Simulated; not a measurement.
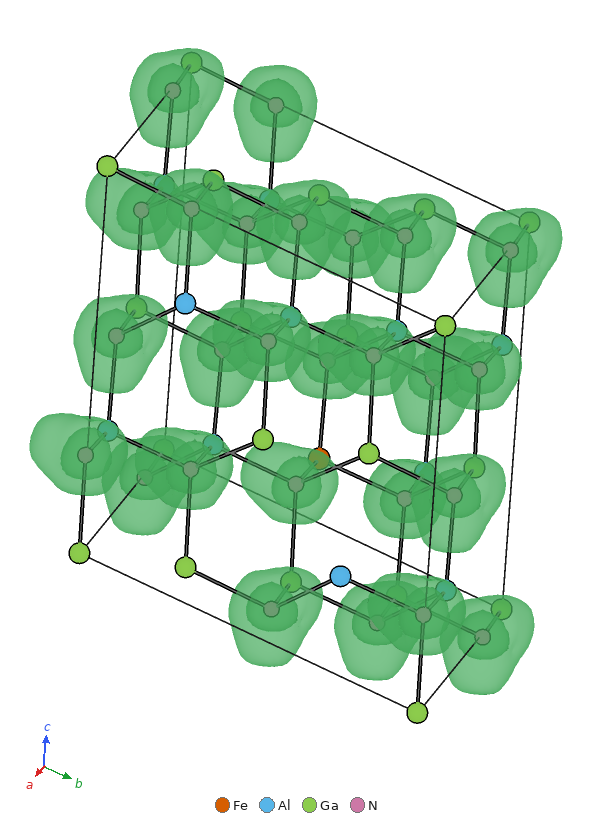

Al$_{7}$Ga$_{8}$FeN$_{16}$ (cell with a defect). Isosurface of the ELF at 0.75 (green), seen slightly off an axis. Core shells and regions of very low density are left out. Sticks mark near contacts.

Spin-polarised.

The calculation used an electronic-structure code, DFT PBE, scalar-relativistic, plane waves, PAW.

Core electrons are frozen (PAW), and the valence fields are smoothed inside the atomic spheres.

**Identify the bonds, lone pairs and shells in this picture.**

The surface consists of 16 regions on N in which the atom's valence shell and bonds are merged, counted in one cell of 32 atoms. Regions shared between cells count once. Along the contacts the grid gives the following. Al–N (1.90 Å): the ELF peaks at about 0.90 between the atoms, as expected for a polar covalent bond. Ga–N (1.96 Å): the ELF peaks at about 0.85 in the valence shell of N, 0.6 Å from its nucleus, and is about 0.45 at the midpoint.

**Metal or insulator at this level of theory?**

It is gapped, with a Kohn–Sham gap of 1.1 eV on the k-point mesh (the band edges may lie off the mesh, which would make the gap smaller).

**How are the moments arranged in this solution?**

A single local moment; site moments Fe: +3.4 μB in one cell of 32 atoms, with smaller moments on N (up to +0.14 μB).

Run time: the PBE relaxation behind this (32 atoms in its input) needed 33 s of wall time on 4 threads of Intel Xeon 6975P-C (Granite Rapids), with a peak memory of 1.4 GiB. The command was `dft run input.yaml --threads 4 --pin off --max-ram 6144MiB --backend cpu --events-out ev --progress --plain --runs-dir out`. The host was shared, and the program was a development build.
